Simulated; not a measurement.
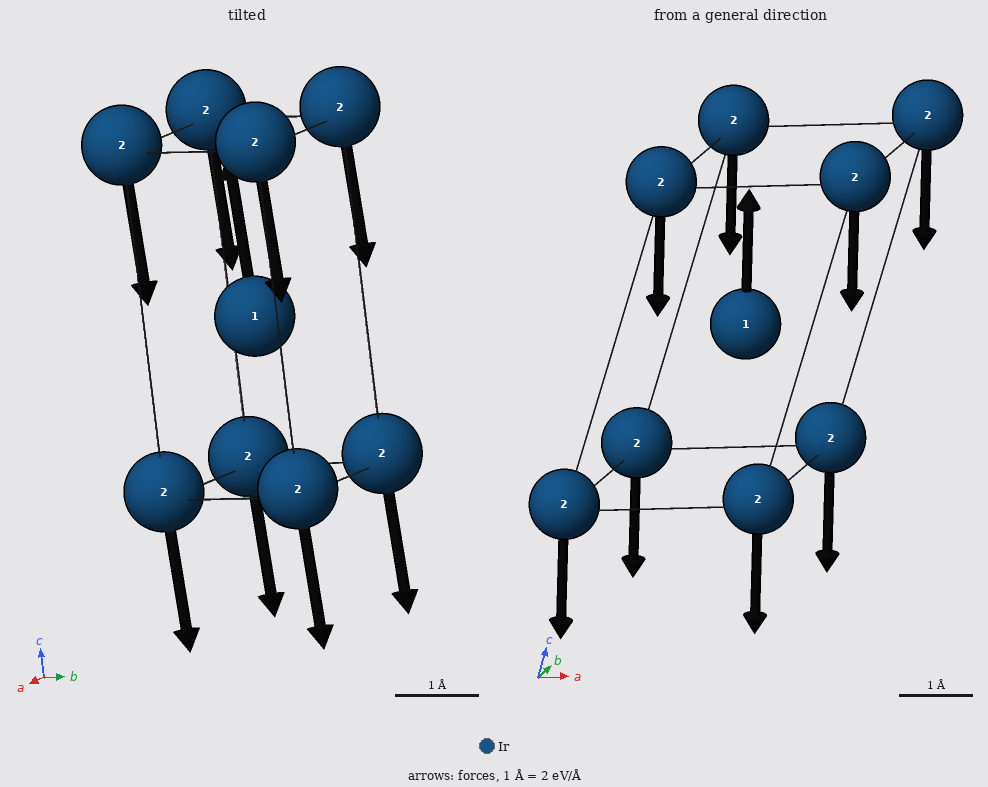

We look at a spheres-only model of the crystal slightly off an axis and from a general direction. Atoms at the boundary of the simulation cell (the box) are drawn once for each face, edge or corner they touch. The arrows are the computed forces on the atoms.

System: Ir. Computational set-up: DFT PBEsol, scalar-relativistic, plane waves, PAW, a basis cut at 420 eV, a 24×24×20 grid in reciprocal space, Gaussian smearing of 0.15 eV, no spin polarisation.

Could this be the end point of a relaxation?

Answer. No. The atoms still feel forces of up to about 3.1 eV/Å, far above a usual threshold of 0.01 to 0.03 eV/Å.

Where does the largest force act?

Answer. Ir1 and Ir2, about 3.1 eV/Å.

The model was built from a structure as deposited in the Crystallography Open Database. The cell was then strained or its atoms displaced on purpose. It was the input of a calculation with the program.

Timing: the PBEsol single point behind this (2 atoms in its input) took 20 s on 2 threads of Intel Xeon 6975P-C (Granite Rapids), with a peak memory of 1.6 GiB. The host was shared with other jobs. The program was a development build.
